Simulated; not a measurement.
System: CaF₂, space group Pmc2_1 (No. 26).

The given structure:
```cif
data_structure
_symmetry_space_group_name_H-M 'P 1'
_symmetry_Int_Tables_number 1
_cell_length_a 3.5325
_cell_length_b 4.1674
_cell_length_c 5.9778
_cell_angle_alpha 90.000
_cell_angle_beta 90.000
_cell_angle_gamma 90.000
_cell_volume 88.00
loop_
_atom_site_label
_atom_site_type_symbol
_atom_site_fract_x
_atom_site_fract_y
_atom_site_fract_z
_atom_site_occupancy
Ca1 Ca 0.00000 0.85503 0.20191 1
Ca2 Ca 0.00000 0.14497 0.70191 1
F1 F 0.50000 0.91036 0.48008 1
F2 F 0.00000 0.36682 0.35101 1
F3 F 0.00000 0.63318 0.85101 1
F4 F 0.50000 0.08964 0.98008 1
```

How it was computed, with an electronic-structure code: all-electron LAPW DFT, no spin polarisation; energies at scaled volumes of the given cell, shape and fractions fixed, counted from the fit's minimum, third-order Birch-Murnaghan fit. Level: PBEsol.

| setting | value |
| --- | --- |
| k mesh | 8×7×5 |
| occupations | Fermi–Dirac |
| smearing width | 0.05 eV |
| potentials | all electron LAPW, scalar relativistic |
| program settings | basis error eV/atom 0.001 |

Predict the energy and pressure against volume. The volume takes the values 13.79, 14.08, 14.37, 14.67, 14.96, 15.25, 15.55 Å³/atom.

A third-order Birch–Murnaghan fit gives V0 = 13.95 Å³/atom, B0 = 80 GPa and B′ = 4.6. The energy is 0.49 meV/atom at volume 13.79 Å³/atom and 37.31 meV/atom at 15.55 Å³/atom; the lowest computed point is at volume 14.08 Å³/atom (0.30 meV/atom), in a single well. The pressure falls from 0.97 GPa at volume 13.79 Å³/atom to −6.77 GPa at 15.55 Å³/atom, and changes sign near 13.95 Å³/atom.

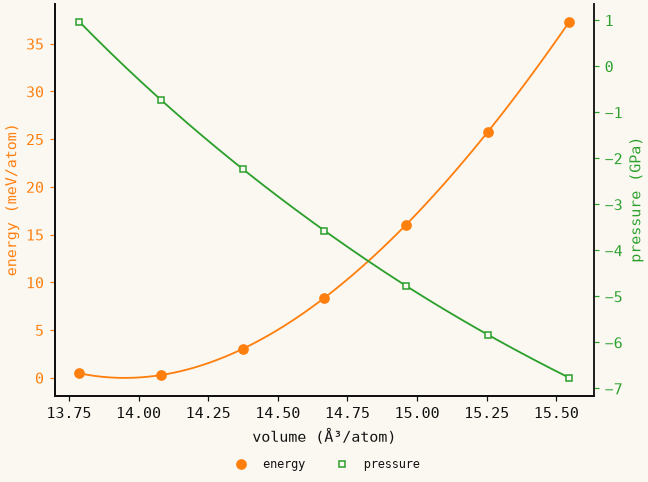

Limits of the calculation: the atomic fractions, and in a volume scan the shape, are frozen while scaling, which makes layered, chain and framework solids too stiff.

The PBEsol equation of state behind this (6 atoms in its input) took 3.7 min (wall time) on 4 threads of Arm Neoverse V2. The host was shared with other jobs. The program was a development build.
